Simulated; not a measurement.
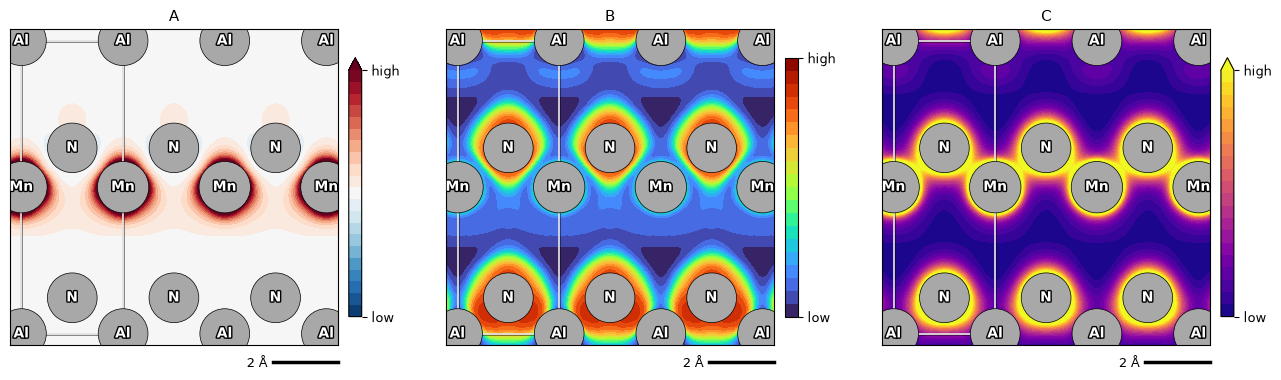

MnAl3N4: 3 fields on the (010) plane of the conventional cell, with unlabelled colour scales. Grey discs cover the atomic cores.

Space group P-4m2; a cell that goes back to a database of computed crystals (as listed there, or changed since), not necessarily the ambient phase; spin-polarised.

Computed with DFT PBE, scalar-relativistic, plane waves, PAW.

Match the panels to the quantities (electron localisation function, spin density and valence pseudo-density).

Panel A: spin density (confined to the magnetic sites and close to zero elsewhere). Panel B: electron localisation function. Panel C: valence pseudo-density. From the grid: Al–N (1.91 Å): ρ at the midpoint is about 0.67 e/Å³; the ELF peaks at about 0.90 between the atoms. Mn–N (1.97 Å): the density is about 0.74 e/Å³ at the midpoint; the ELF peaks at about 0.85 in the valence shell of N, 0.6 Å from its nucleus, and is about 0.30 at the midpoint.

Run time: a run of the PBE cell relaxation behind this (8 atoms in its input) took 95 s of wall time on 4 threads of Intel Xeon 6975P-C (Granite Rapids), with a peak memory of 0.75 GiB. The host was shared with other jobs. The program was a development build.
